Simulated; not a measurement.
System: Ge, space group P6_3/mmc (No. 194).

Structure:
```xyz
4
Lattice="3.7971 0.0000 0.0000 -1.8985 3.2883 0.0000 0.0000 0.0000 6.2493" Properties=species:S:1:pos:R:3 pbc="T T T"
Ge    0.0000    0.0000    0.4446
Ge    0.0000    0.0000    3.5693
Ge    0.0000    2.1922    5.1316
Ge    1.8985    1.0961    2.0070
```

Method: biaxial strain in the xy plane and strain along z of a crystal, fractional coordinates fixed, by plane-wave density functional theory with PAW datasets, free energies less that of the undisturbed cell, pressure positive in compression. Level: PBEsol, no spin polarisation.

wave cutoff 420 eV; k mesh 12×12×8; occupations Gaussian; smearing width 0.15 eV; k shift (0, 0, 0) (mesh steps); start relaxed.

Describe the result: the map of the energy change and pressure over strain zz and strain xx = yy. The grid: strain zz −0.08, −0.04, 0, 0.04, 0.08 ; strain xx = yy −0.08, −0.04, 0, 0.04, 0.08.

At the origin the energy is lower than all eight neighbouring grid points, so a minimum lies at or close to the given structure. The energy change is least, 0 meV/atom, at strain zz of 0 and strain xx = yy of 0, and largest, 345 meV/atom, at strain zz of −0.08 and strain xx = yy of −0.08. Near the origin the softest direction lies along strain zz, turned by about 32° so that strain xx = yy takes the opposite sign; the curvature across the valley is 14.8 times that along it. The pressure is least, −10.06 GPa, at strain zz of 0.08 and strain xx = yy of 0.08, and largest, 32.37 GPa, at strain zz of −0.08 and strain xx = yy of −0.08.

Energy change (meV/atom); rows strain xx = yy, columns strain zz:
|  | −0.08 | −0.04 | 0 | 0.04 | 0.08 |
| --- | --- | --- | --- | --- | --- |
| −0.08 | 345 | 212 | 120 | 60 | 31 |
| −0.04 | 154 | 74 | 27 | 5 | 3 |
| 0 | 57 | 12 | 0 | 10 | 35 |
| 0.04 | 28 | 11 | 24 | 56 | 104 |
| 0.08 | 44 | 53 | 85 | 135 | 197 |

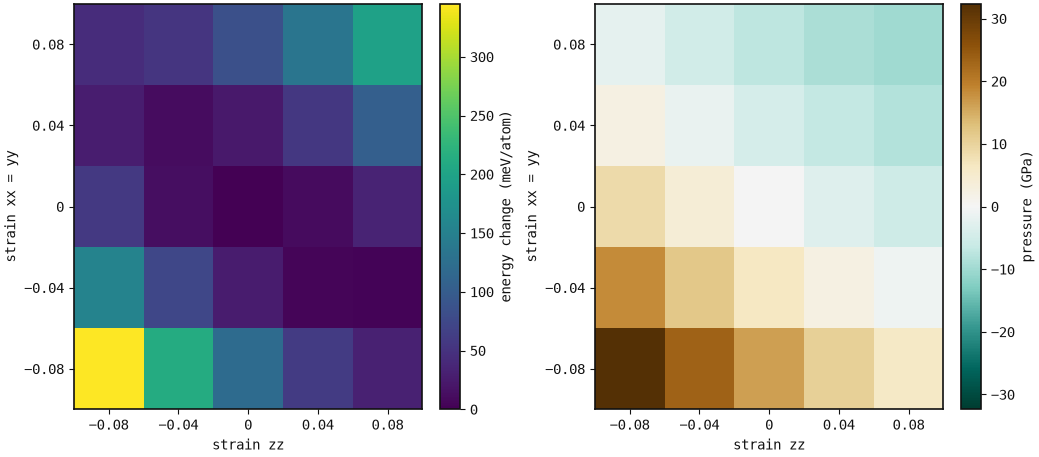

Time and hardware: 25 of the runs behind this (PBEsol single point; inputs of 4 atoms) needed 3.6 to 6.9 s of wall time each (median 4.3 s), on 2 threads of Intel Xeon Platinum 8488C (Sapphire Rapids). Launch command: `dft run input.yaml --threads 2 --pin off --max-ram 5120MiB --backend cpu --events-out ev --progress --plain --runs-dir out`. The hosts were shared, and the program was a development build.
